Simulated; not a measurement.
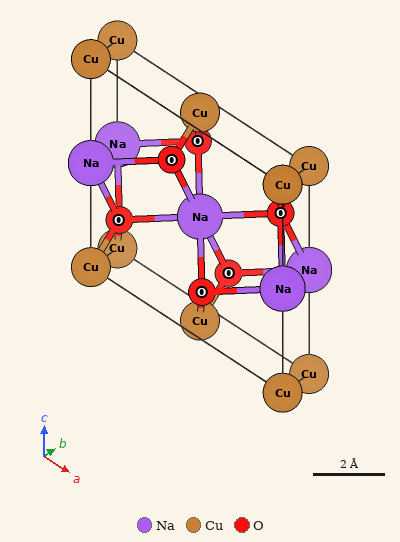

Fig. 1: The input geometry (ball-and-stick view of the cell 2 times as large as that of the calculation, set on its symmetry axes, seen slightly off an axis).

**Single-point calculation of NaCuO₂**

- system: NaCuO₂ (4 atoms in the cell)
- method: DFT, LDA, plane waves, PAW, Ueff = 8 eV on Cu d, no spin polarisation

The structure derives from an entry of the Crystallography Open Database. Figures and captions count atoms from 1; the log counts them from 0 in places.

## The program's output
```
Na: projections on atomic orbitals take those of the free atom [He] 2s2 2p6 3s1, of charge +0.00 (hamiltonian.pseudopotentials.projection_atoms); the dataset's partial waves leave at most 1.8e-8 of an orbital's norm unspanned inside its sphere
Cu: projections on atomic orbitals take those of the free atom [Ne] 3s2 3p6 3d10 4s1, of charge +0.00 (hamiltonian.pseudopotentials.projection_atoms); the dataset's partial waves leave at most 2.0e-6 of an orbital's norm unspanned inside its sphere
O: projections on atomic orbitals take those of the free atom [He] 2s2 2p4, of charge +0.00 (hamiltonian.pseudopotentials.projection_atoms); the dataset's partial waves leave at most 1.9e-8 of an orbital's norm unspanned inside its sphere
Engine: dft, x86_64-unknown-linux-gnu
Pseudopotentials: kind: paw
Pseudopotential: Na, paw, valence charge 9, recommended cutoff 420 eV (normal), Na.paw
Pseudopotential: Cu, paw, valence charge 19, recommended cutoff 420 eV (normal), Cu.paw
Pseudopotential: O, paw, valence charge 6, recommended cutoff 420 eV (normal), O.paw
Functional definition: SPW92
  exchange = slater_x
  correlation = pw_c
Crystal: 4 atoms, lattice volume = 45.798 Å³
Basis set: ecut = 420 eV, 885 PW (Γ)
Bands: 24, of which v1, the nominal top of the filled ones, is band 20 counted from 1 (19 counted from 0)
Symmetry: 4 space group operations
Space group: C2/m (ITA 12), of the structure as read, at distance tolerance 3.6e-5 Å
k-points: 324 of 1176
Non-local potential: Na, projectors of the file, l = 0: 3, l = 1: 2, l = 2: 1
Non-local potential: Cu, projectors of the file, l = 0: 3, l = 1: 2, l = 2: 3, l = 3: 1
Non-local potential: O, projectors of the file, l = 0: 2, l = 1: 2, l = 2: 1
PAW form: soft (Blöchl's): semilocal exchange-correlation on the pseudo side does not see the compensation charge
PAW frozen core: Na, regenerated for the run's functional, and the local potential with it (the file was generated under x = pbe(κ = 0.804, μ = 0.2195149727645171), c = pbe(β = 0.06672455060314922))
PAW frozen core: Cu, regenerated for the run's functional, and the local potential with it (the file was generated under x = pbe(κ = 0.804, μ = 0.2195149727645171), c = pbe(β = 0.06672455060314922))
PAW frozen core: O, regenerated for the run's functional, and the local potential with it (the file was generated under x = pbe(κ = 0.804, μ = 0.2195149727645171), c = pbe(β = 0.06672455060314922))
PAW one-centre angular grid: Na, 110 points (default); XC on 64 Gauss nodes
PAW one-centre angular grid: Cu, 590 points (default); XC on 64 Gauss nodes
PAW one-centre angular grid: O, 110 points (default); XC on 64 Gauss nodes
Initial density: superposition of atomic densities (chi_scale 0.1, normalization cell, long waves of neutral atoms under a Hubbard term (reshape's long-wave potential 0.04 eV rms, cloud 2.32 Å wide))
Initial wavefunctions: pseudopotential atomic-orbital guess
Functional: x = slater, c = lda
SCF iter   1: F=—  HF=-9132.992782 eV  |F-HF|=—  |Δ(HF+E_count)|=         —  Δρ=1.14e-1  dr2=4.45e0  ethr=3.10e-3  ⟨swp⟩=5.1  Hψ=30124  notcnv=0
preconditioner: auto → Resta (q_TF=auto, 2.667 Å⁻¹)  ε∞=4.7  [insulator: Δε(μ)=1.070 eV  Ē_g=15.715 eV  n_scr=18 (ndim 8)  ℏωp=30.1 eV  f_vac=0.000  ε∞_Penn≈4.7]
SCF iter   2: F=—  HF=-9133.071101 eV  |F-HF|=—  |Δ(HF+E_count)|=   7.83e-2  Δρ=4.50e-2  dr2=6.75e-1  ethr=3.10e-3  ⟨swp⟩=2.4  Hψ=18320  notcnv=0
SCF iter   3: F=—  HF=-9133.352403 eV  |F-HF|=—  |Δ(HF+E_count)|=   2.81e-1  Δρ=9.54e-2  dr2=3.22e0  ethr=1.69e-3  ⟨swp⟩=2.8  Hψ=18104  notcnv=0  recentre
SCF iter   4: F=—  HF=-9132.925266 eV  |F-HF|=—  |Δ(HF+E_count)|=   4.27e-1  Δρ=1.50e-2  dr2=1.18e-1  ethr=1.69e-3  ⟨swp⟩=2.3  Hψ=17623  notcnv=0
SCF iter   5: F=—  HF=-9132.862749 eV  |F-HF|=—  |Δ(HF+E_count)|=   6.25e-2  Δρ=6.65e-3  dr2=1.70e-2  ethr=2.95e-4  ⟨swp⟩=3.2  Hψ=15845  notcnv=0
SCF iter   6: F=—  HF=-9132.864785 eV  |F-HF|=—  |Δ(HF+E_count)|=   2.04e-3  Δρ=4.14e-3  dr2=6.05e-3  ethr=4.25e-5  ⟨swp⟩=2.2  Hψ=12669  notcnv=0
SCF iter   7: F=—  HF=-9132.863313 eV  |F-HF|=—  |Δ(HF+E_count)|=   1.47e-3  Δρ=1.39e-3  dr2=6.39e-4  ethr=1.51e-5  ⟨swp⟩=2.1  Hψ=11778  notcnv=0
SCF iter   8: F=—  HF=-9132.863357 eV  |F-HF|=—  |Δ(HF+E_count)|=   4.47e-5  Δρ=4.56e-4  dr2=6.49e-5  ethr=1.60e-6  ⟨swp⟩=2.3  Hψ=13924  notcnv=0
SCF iter   9: F=—  HF=-9132.863355 eV  |F-HF|=—  |Δ(HF+E_count)|=   2.05e-6  Δρ=3.93e-5  dr2=6.00e-7  ethr=1.62e-7  ⟨swp⟩=2.5  Hψ=10165  notcnv=0
SCF iter  10: F=-9132.863355 eV  HF=-9132.863355 eV  |F-HF|=1.87e-8  |Δ(HF+E_count)|=   6.68e-8  Δρ=1.34e-5  dr2=7.25e-8  ethr=2.50e-10  ⟨swp⟩=4.5  Hψ=28437  notcnv=0
SCF 1 converged in 10 iterations: F = -9132.863355 eV  dr2 = 7.25e-8
  greatest PAW one-centre occupation: 1.000 electrons in one spin orbital (limit 2), on the Cu atom at site 1 (counted from 0), in its partial waves of l = 0
```

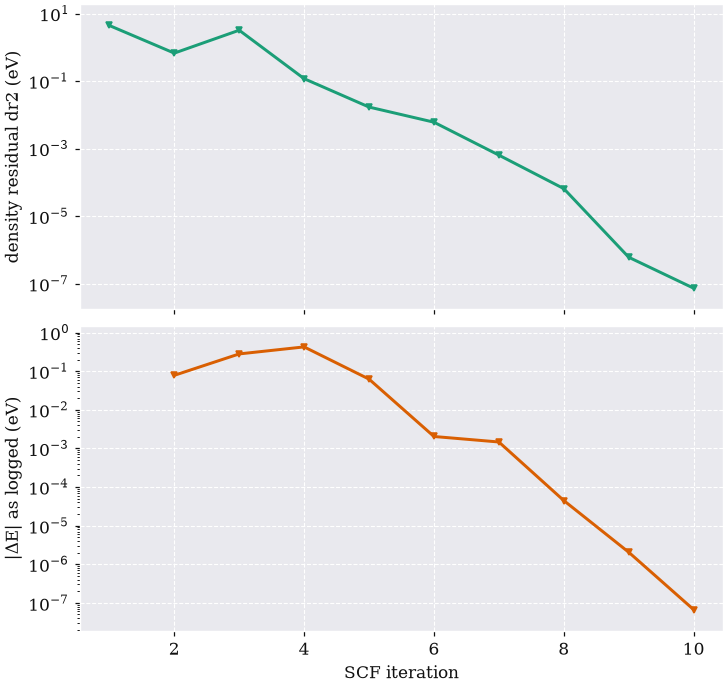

Fig. 2: Convergence of the self-consistent field: density residual dr2 and size of the energy change against the SCF iteration. The residual comes down, with one marked jump up, by a factor of about 5, at step 3.

```
SCF converged after 10 iterations
Free energy (F): -9132.863355 eV
Harris-Foulkes:  -9132.863355 eV  (|F-HF|=1.87e-8)
Internal energy: -9132.863355 eV  (E = F + TS)
E sigma→0 (E₀):  -9132.863355 eV
Fermi energy:    6.232779 eV
--- Per-component energies (eV) ---
  E_band       = -756.638315
  E_kinetic    = 764.578811
  E_local      = -7313.596813  (includes V_loc(G=0)·N_el)
  E_nonlocal   = 591.760577
  E_hartree    = 3042.496368
  E_xc         = -273.051634
  E_vxc        = -352.719222  (∫ρ·V_xc dr)
  E_hubbard    = -1.263337  (on-site DFT+U / exact-exchange correction)
  E_vhub       = -2.526769  (the Hubbard potential's part of the band-sum identity)
  E_paw        = -2112.313301  (= ΣΔE_a)
  E_vpaw       = -529.115254  (= ΣTr[D̂ρ^β])
  E_aug_tail   = 0.005051  (compensation charges beyond the density's cutoff)
  E_ewald      = -3832.263470
  E_core_change = 0.784393  (= ΣΔE_core)
  E_smearing   = -0.000000  (= −TS)
  E_closure    = -0.000000  (closes the sum)
  Σ components = -9132.863355   (vs F -9132.863355, Δ=0.00e0)
DFT+U double counting: amf (around mean field; hamiltonian.hubbard.double_counting)
--- Forces (eV/Å), atoms counted from 1 ---
  atom   1  Na     0.00000000     0.00000000     0.00000000
  atom   2  Cu     0.00000000     0.00000000     0.00000000
  atom   3  O      0.03482815     0.00000000    -0.21201840
  atom   4  O     -0.03482815    -0.00000000     0.21201840
  max |Σ_I F_I| component: 2.78e-17 eV/Å
--- Stress (GPa, compression-positive) ---
       -3.596982       0.000000      -0.161101
        0.000000      -6.088545       0.000000
       -0.161093       0.000000      -3.224134
  P = ⅓ Tr σ = -4.3032 GPa (-43.032 kbar)
--- Band table (eV; the first three rows and the last of 324) ---
  k-point 0: bands = ["-106.9783", "-65.2139", "-65.1922", "-63.7555", "-42.2790", "-14.8666", "-14.7361", "-14.6809", "-11.5972", "-9.8874", "-0.5863", "1.5881", "1.9522", "2.1867", "2.3358", "3.5908", "4.6132", "5.0858", "5.7151", "6.1592", "8.9742", "10.2728", "14.6269", "16.3553"]
  k-point 1: bands = ["-106.9783", "-65.2139", "-65.1922", "-63.7555", "-42.2789", "-14.8718", "-14.7362", "-14.6809", "-11.5440", "-9.9564", "-0.4923", "1.5922", "1.9592", "2.2001", "2.3359", "3.6315", "4.6074", "5.0617", "5.4085", "6.1880", "8.9998", "10.5529", "14.1208", "16.9411"]
  k-point 2: bands = ["-106.9782", "-65.2139", "-65.1922", "-63.7555", "-42.2788", "-14.8823", "-14.7362", "-14.6809", "-11.4227", "-10.1086", "-0.2961", "1.6012", "1.9734", "2.2329", "2.3360", "3.7872", "4.5645", "4.8054", "5.0136", "6.2202", "9.0505", "11.1715", "13.3148", "17.8617"]
  k-point 323: bands = ["-106.9784", "-65.2140", "-65.1921", "-63.7564", "-42.2750", "-14.9080", "-14.7934", "-14.6870", "-11.2689", "-9.8851", "-0.4092", "1.2195", "1.9328", "2.3335", "2.4146", "2.5776", "4.3366", "4.9738", "5.5766", "5.6047", "8.9543", "12.7737", "14.8103", "15.4000"]
Occupation matrices written to [file]
```

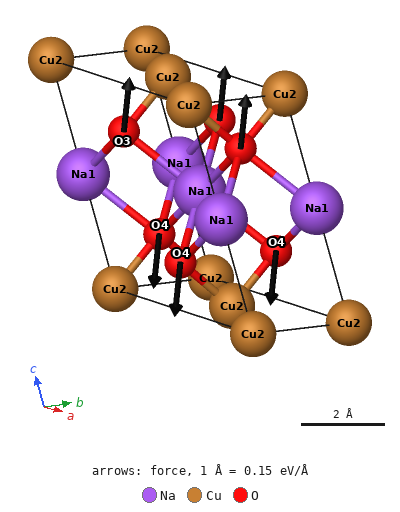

Fig. 3: Forces on the atoms as black arrows (ball-and-stick view of the cell 2 times as large as that of the calculation, set on its symmetry axes, seen at an oblique angle; atoms are numbered from 1 in the order of the input). The largest act on O3, O4 (0.21 eV/Å). The geometry is not a stationary point of this energy.

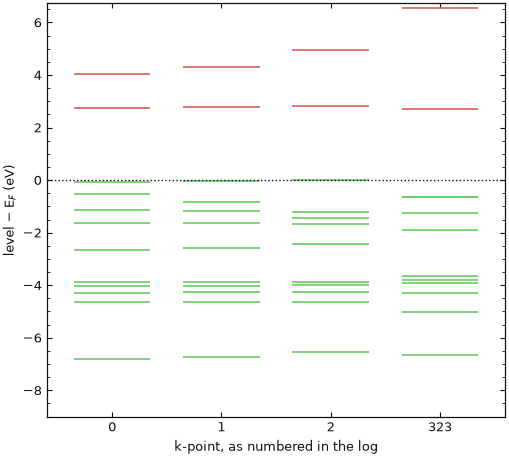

Fig. 4: Kohn–Sham levels near the Fermi level (dotted) at the few k-points that the log prints; levels within 0.02 eV of each other stand side by side. Among these points the highest filled and lowest empty levels are 2.73 eV apart; the gap on the full mesh, 1.45 eV, has an edge at a point that isn't printed.

The run was set up as follows.

## Input file
```yaml
crystal:
  lattice:
    - [3.2585336771, -1.3594526741, -0.0886219723]
    - [3.2585336771, 1.3594526741, -0.0886219723]
    - [-3.3480090451, 0.0, 5.2603936816]
  atoms:
    - { symbol: Na, position: [0.5, 0.5, 0.5] }
    - { symbol: Cu, position: [0.0, 0.0, 0.0] }
    - { symbol: O, position: [0.6503115881, 0.6503115881, 0.2298558475] }
    - { symbol: O, position: [0.3496884119, 0.3496884119, 0.7701441525] }
basis:
  ecutwfc: 420
  ecutrho_ratio: 4
kpoints:
  mp_grid: { grid: [14, 14, 6] }
hamiltonian:
  xc: lda
  hubbard: { sites: [{ species: Cu, l: d, u_eff: 8.0 }], double_counting: amf }
scf:
  occupations: { method: tetrahedron_uncorrected }
output:
  forces: true
  stress: true
```

Launch command:
```bash
dft run input.yaml --threads 4 --pin off --max-ram 9216MiB --backend cpu --events-out ev --progress --plain --runs-dir out
```

## Key numbers

```tsv
quantity	value
outcome	converged
space group (tolerance 0.01 Å)	C2/m (12)
electrons treated	40
free energy	−9132.8634 eV
Fermi energy	6.233 eV
gap on the k-point mesh	1.45 eV
pressure	−4.30 GPa
largest force (length of the vector)	0.215 eV/Å
hardware	4 threads of Intel Xeon (Emerald Rapids), 12 GiB of memory available, shared host
wall time	6.5 s (CPU time 23 s)
peak memory	0.82 GiB
```

Settings chosen away from the usual ones: scf.occupations.width = null, scf.occupations.method = "tetrahedron_uncorrected", hamiltonian.hubbard = {"sites": [{"species": "Cu", "l": "d", "u_eff": 8.0}], "double_counting": "amf"}.
